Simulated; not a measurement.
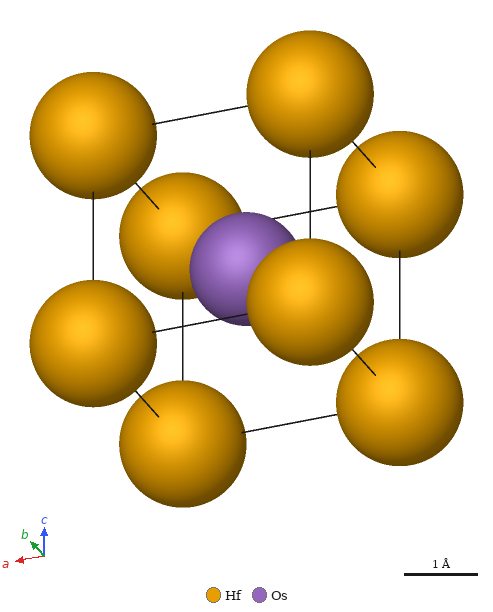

The starting point is solid HfOs (set up in Pm-3m). The picture is a spheres-only view of the cell of the calculation, seen from a free direction.

Method: DFT PBEsol, scalar-relativistic, plane waves, PAW. Settings: plane-wave cutoff 420 eV; k-point mesh 14 × 14 × 14; occupations gaussian; smearing width 0.1 eV; no spin polarisation.

Now this is done to it. All lengths are scaled by −2.0 % (volume −6.0 %), the atoms keeping their fractional coordinates. No relaxation follows.

Input
```yaml
crystal:
  lattice:
    - [3.1583280291, 0.0, 0.0]
    - [0.0, 3.1583280291, 0.0]
    - [0.0, 0.0, 3.1583280291]
  atoms:
    - { symbol: Hf, position: [0.0, 0.0, 0.0] }
    - { symbol: Os, position: [0.5, 0.5, 0.5] }
basis:
  ecutwfc: 420
kpoints:
  mp_grid: { grid: [14, 14, 14] }
hamiltonian:
  xc: pbesol
scf:
  occupations: { method: gaussian, width: 0.1 }
output:
  forces: true
  stress: true
  eigenvalues: true
```

Command:
```bash
dft run input.yaml --threads 1 --pin off --max-ram 2560MiB --backend cpu --events-out ev --progress --plain --runs-dir out
```

**What is the effect?**

Energy change: +50.4 meV per atom. The pressure goes from 0.0 to 16.9 GPa. All forces vanish by symmetry. Both are metals. Near-neighbour distances before and after: Hf–Os 2.792 → 2.735 Å. The space group stays Pm-3m (No. 221).

Drawn alike, the variant:

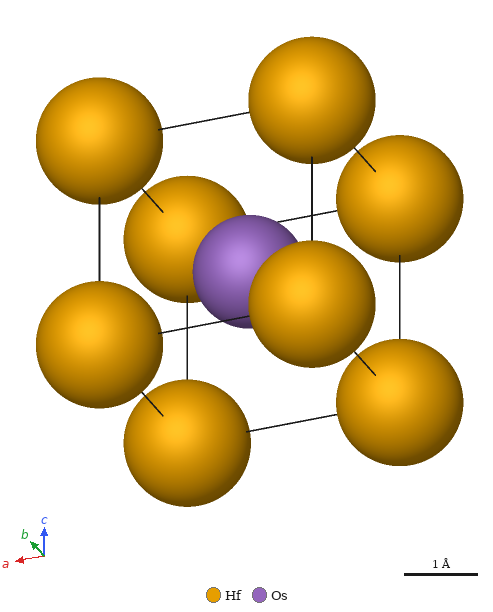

Wall times with 2 atoms in the input: PBEsol single point, 5.7 s; PBEsol cell relaxation, 36 s. They ran on one thread of Arm Neoverse V1. The times give a sense of scale, and aren't a controlled comparison. The hosts were shared, so the times are rough. The program was a development build.
